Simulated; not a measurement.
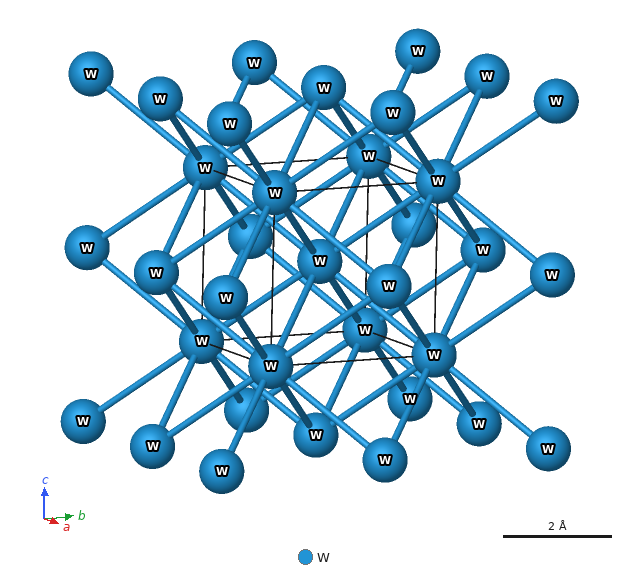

Structure drawing (ball-and-stick), viewed slightly off an axis. The drawn cell (a repeat of the simulation cell) is drawn as a box. Every bond is drawn to its end, so some atoms lie outside the box.

The element is tungsten. Strictly the space group is P-1 (No. 2, within 0.01 Å). It is a distorted form of a body-centred cubic structure, space group Im-3m (No. 229) within 0.25 Å: body-centred cubic (W type). The cell holds two atoms. The W atoms are each bonded to eight W in a distorted cubic arrangement at about 2.8 to 3.0 Å. Some metal-metal contacts may not be counted. The bonds build a three-dimensional framework.

Origin of the cell: a measured structure from the Crystallography Open Database. The cell was then strained or its atoms displaced on purpose. It was the input of a calculation with the program.

At this level of theory the cell isn't at rest (stretched, at -26 GPa), so its distances can differ from those at equilibrium, the more so the softer the solid.

Time and hardware: the PBE single point behind this took 22 s of wall time on one thread (processor not recorded). The program was a development build.
